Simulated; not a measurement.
**What a change does: single-point calculation on LaH$_{2}$**

System: LaH$_{2}$ (Fm-3m, 3 atoms in the cell).
Method of run A: DFT with r2SCAN, PAW plane waves, no spin polarisation.

The structure derives from an entry of the Crystallography Open Database. Text and figures count atoms from 1; the logs count them from 0 in places.

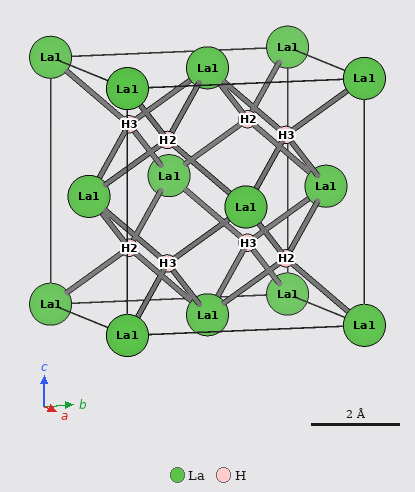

Fig. 1: The structure as given in the input (ball-and-stick view of the cell 4 times as large as that of the calculation, set on its symmetry axes, seen slightly off an axis; atoms are numbered from 1 in the order of the input). Near neighbours in the crystal (not all of them lie inside the picture): La has 8 H at 2.46 Å; H has 4 La at 2.46 Å.

Input, run A:
```yaml
crystal:
  lattice:
    - [0.0, 2.842502, 2.842502]
    - [2.842502, 0.0, 2.842502]
    - [2.842502, 2.842502, 0.0]
  atoms:
    - { symbol: La, position: [0.0, 0.0, 0.0] }
    - { symbol: H, position: [0.25, 0.25, 0.25] }
    - { symbol: H, position: [0.75, 0.75, 0.75] }
  symmetry: { tolerance: 0.0003 }
kpoints:
  mp_grid: { grid: [6, 6, 6], shift: [0, 0, 0] }
magnetization:
  spin_polarized: false
scf:
  occupations: { method: fermi_dirac }
hamiltonian:
  pseudopotentials: { kind: paw }
  xc: r2scan
basis:
  ecutwfc: 500
output:
  forces: true
  stress: true
  eigenvalues: true
```

Command:
```bash
dft run input.yaml --threads 1 --pin off --max-ram 2560MiB --backend cpu --events-out ev --progress --plain --runs-dir out
```

Hardware: 1 thread of an Arm (aarch64) CPU, shared host.

Output, shortened to warnings, some set-up lines, iterations and results (run A):
```
Basis set: ecut = 500 eV, 1211 PW (Γ), exchange–correlation on 120×120×120 points (64 copies of the dense FFT grid, shifted against one another)
Symmetry: 48 space group operations
k-points: 16 of 216
Initial density: superposition of atomic densities (neutral atoms: chi_scale 0, normalization atom), corrected by the library's trained network
[...]
SCF iter   1: F=—  HF=-6298.753053 eV  |F-HF|=—  |Δ(HF+E_count)|=         —  Δρ=7.78e-3  dr2=3.19e-2  dr2_τ=6.04e-3  ethr=1.77e-3  ⟨swp⟩=3.2  Hψ=769  notcnv=0
SCF iter   2: F=—  HF=-6298.797303 eV  |F-HF|=—  |Δ(HF+E_count)|=   4.42e-2  Δρ=2.34e-3  dr2=1.57e-3  dr2_τ=3.11e-4  ethr=2.45e-4  ⟨swp⟩=2.6  Hψ=484  notcnv=0
SCF iter   3: F=—  HF=-6298.797729 eV  |F-HF|=—  |Δ(HF+E_count)|=   4.27e-4  Δρ=7.83e-4  dr2=1.33e-4  dr2_τ=1.08e-5  ethr=1.21e-5  ⟨swp⟩=2.0  Hψ=266  notcnv=0
SCF iter   4: F=—  HF=-6298.797880 eV  |F-HF|=—  |Δ(HF+E_count)|=   1.50e-4  Δρ=1.49e-4  dr2=5.21e-6  dr2_τ=2.82e-7  ethr=1.02e-6  ⟨swp⟩=2.0  Hψ=228  notcnv=0
SCF iter   5: F=—  HF=-6298.797889 eV  |F-HF|=—  |Δ(HF+E_count)|=   9.32e-6  Δρ=1.36e-5  dr2=8.23e-8  dr2_τ=4.24e-9  ethr=4.00e-8  ⟨swp⟩=2.0  Hψ=279  notcnv=0
SCF iter   6: F=-6298.797889 eV  HF=-6298.797889 eV  |F-HF|=1.67e-9  |Δ(HF+E_count)|=   1.24e-7  Δρ=1.27e-6  dr2=8.90e-10  dr2_τ=2.28e-11  ethr=6.33e-10  ⟨swp⟩=4.2  Hψ=915  …
SCF 1 converged in 6 iterations: F = -6298.797889 eV  dr2 = 8.90e-10
SCF converged after 6 iterations
Free energy (F): -6298.797889 eV
Harris-Foulkes:  -6298.797889 eV  (|F-HF|=1.67e-9)
Internal energy: -6298.775544 eV  (E = F + TS)
E sigma→0 (E₀):  -6298.786717 eV
Entropy (-TS):   -0.022345 eV (-7.448 meV/atom)
Fermi energy:    9.148868 eV
--- Per-component energies (eV) ---
  E_band       = -71.514773
  E_kinetic    = 218.273807
  E_local      = -380.084477  (includes V_loc(G=0)·N_el)
  E_nonlocal   = 96.388479
  E_hartree    = 117.192101
  E_xc         = -150.481385
  E_vxc        = -185.392606  (∫ρ·V_xc dr)
  E_paw        = -5438.480087  (= ΣΔE_a)
  E_vpaw       = -64.077966  (= ΣTr[D̂ρ^β])
  E_aug_tail   = -0.000838  (compensation charges beyond the density's cutoff)
  E_vtau       = 8.994369  (kinetic-family band-sum trace: ∫τ·v_τ [+ j·A + Jᵃ·Aᵃ] dr)
  E_ewald      = -761.651657
  E_core_change = 0.068512  (= ΣΔE_core)
  E_smearing   = -0.022345  (= −TS)
  E_closure    = -0.000000  (closes the sum)
  Σ components = -6298.797889   (vs F -6298.797889, Δ=0.00e0)
--- Forces (eV/Å), atoms counted from 1 ---
  atom   1  La    -0.00000000     0.00000000    -0.00000000
  atom   2  H     -0.00000000    -0.00000000     0.00000000
  atom   3  H     -0.00000000    -0.00000000    -0.00000000
  max |Σ_I F_I| component: 1.08e-19 eV/Å
--- Stress (GPa, compression-positive) ---
       -0.617131       0.000000      -0.000000
       -0.000000      -0.617131      -0.000000
        0.000000      -0.000000      -0.617131
  P = ⅓ Tr σ = -0.6171 GPa (-6.171 kbar)
```

The input of run B differs as follows (lines with − go, lines with + come):
```diff
-  occupations: { method: fermi_dirac }
+  occupations: { method: cold, width: 0.001 }
+  algorithm: direct_min
+  write_density: true
+  write_potential: true
+  elf: true
+  volumetric_format: npy
```

How does run B compare with run A?

The energy of run B (smearing taken to zero) is 0.07 meV per atom higher, which comes mainly from the change of smearing; a solver setting shouldn't move a converged energy.

Output, shortened to warnings, some set-up lines, iterations and results (run B):
```
Basis set: ecut = 500 eV, 1211 PW (Γ), exchange–correlation on 120×120×120 points (64 copies of the dense FFT grid, shifted against one another)
Symmetry: 48 space group operations
k-points: 16 of 216
Initial density: superposition of atomic densities (neutral atoms: chi_scale 0, normalization atom), corrected by the library's trained network
[...]
SCF iter   1: F=—  HF=-6298.740230 eV  |F-HF|=—  |Δ(HF+E_count)|=         —  Δρ=7.62e-3  dr2=2.99e-2  dr2_τ=6.05e-3  ethr=1.77e-3  ⟨swp⟩=6.6  Hψ=908  notcnv=0
SCF iter   2: F=—  HF=-6298.791558 eV  |F-HF|=—  |Δ(HF+E_count)|=   5.13e-2  Δρ=4.27e-3  dr2=1.21e-2  dr2_τ=3.89e-4  ethr=2.30e-4  ⟨swp⟩=7.7  Hψ=806  notcnv=0  defer=20
SCF iter   3: F=—  HF=-6298.786801 eV  |F-HF|=—  |Δ(HF+E_count)|=   4.76e-3  Δρ=1.06e-3  dr2=7.75e-4  dr2_τ=1.71e-5  ethr=5.06e-6  ⟨swp⟩=5.2  Hψ=1101  notcnv=0  defer=30
SCF iter   4: F=—  HF=-6298.786533 eV  |F-HF|=—  |Δ(HF+E_count)|=   2.68e-4  Δρ=1.52e-5  dr2=6.51e-8  dr2_τ=4.76e-9  ethr=4.20e-6  ⟨swp⟩=3.2  Hψ=432  notcnv=0  defer=64
SCF iter   5: F=—  HF=-6298.786527 eV  |F-HF|=—  |Δ(HF+E_count)|=         —  Δρ=6.75e-6  dr2=2.83e-8  dr2_τ=1.22e-9  ethr=3.53e-10  ⟨swp⟩=8.5  Hψ=1146  notcnv=0  defer=62
SCF iter   6: F=-6298.786527 eV  HF=-6298.786527 eV  |F-HF|=5.69e-9  |Δ(HF+E_count)|=   8.31e-9  S|Δr|=    0.00e0  Δρ=2.33e-6  dr2=9.39e-10  dr2_τ=3.99e-10  ethr=1.54e-10  …
SCF 1 converged in 6 iterations: F = -6298.786527 eV  dr2 = 9.39e-10
  Residual-converged pass: ⟨swp⟩=6.0  Hψ=631  notcnv=0  max |occ|·‖R‖ = 9.7e-9 eV (tolerance 1.0e-8 eV)  dr2=9.54e-10  dr2_τ=4.17e-10  dr2_onsite=3.14e-10  max |Δocc| = 0.0e0
SCF converged after 6 iterations
Stability not checked: this state was not tested for a lower state beside it, because cold or Methfessel-Paxton smearing, or corrected tetrahedra, fill the levels in a way that the test cannot read (fill_not_monotonic; see scf.lower_state_search)
Free energy (F): -6298.786527 eV
Harris-Foulkes:  -6298.786527 eV  (|F-HF|=5.69e-9)
Internal energy: -6298.786504 eV  (E = F + TS)
E sigma→0 (E₀):  -6298.786519 eV
Entropy (-TS):   -0.000024 eV (-0.008 meV/atom)
Fermi energy:    9.297315 eV
--- Per-component energies (eV) ---
  E_band       = -71.551636
  E_kinetic    = 218.259566
  E_local      = -380.044903  (includes V_loc(G=0)·N_el)
  E_nonlocal   = 96.368066
  E_hartree    = 117.166343
  E_xc         = -150.484073
  E_vxc        = -185.396165  (∫ρ·V_xc dr)
  E_paw        = -5438.467520  (= ΣΔE_a)
  E_vpaw       = -64.064413  (= ΣTr[D̂ρ^β])
  E_aug_tail   = -0.000838  (compensation charges beyond the density's cutoff)
  E_vtau       = 8.994369  (kinetic-family band-sum trace: ∫τ·v_τ [+ j·A + Jᵃ·Aᵃ] dr)
  E_ewald      = -761.651657
  E_core_change = 0.068512  (= ΣΔE_core)
  E_smearing   = -0.000024  (= −TS)
  E_closure    = 0.000000  (closes the sum)
  Σ components = -6298.786527   (vs F -6298.786527, Δ=0.00e0)
--- Forces (eV/Å), atoms counted from 1 ---
  atom   1  La    -0.00000000    -0.00000000    -0.00000000
  atom   2  H      0.00000000     0.00000000    -0.00000000
  atom   3  H     -0.00000000    -0.00000000    -0.00000000
  max |Σ_I F_I| component: 7.23e-20 eV/Å
--- Stress (GPa, compression-positive) ---
       -0.659577       0.000000      -0.000000
        0.000000      -0.659577      -0.000000
       -0.000000      -0.000000      -0.659577
  P = ⅓ Tr σ = -0.6596 GPa (-6.596 kbar)
```

The two runs side by side:

| quantity | run A | run B |
| --- | --- | --- |
| outcome | converged | converged |
| free energy per atom (eV) | −2099.5993 | −2099.5955 |
| energy per atom, smearing taken to zero (eV) | −2099.5956 | −2099.5955 |
| pressure (GPa) | −0.62 | −0.66 |
| largest force (eV/Å) | 0.000 | 0.000 |
| SCF iterations | 6 | – |
| irreducible k-points | 16 | 16 |
| plane waves at Γ | 1211 | 1211 |
| wall time (shared host) | 1.7 s | 3.4 s |
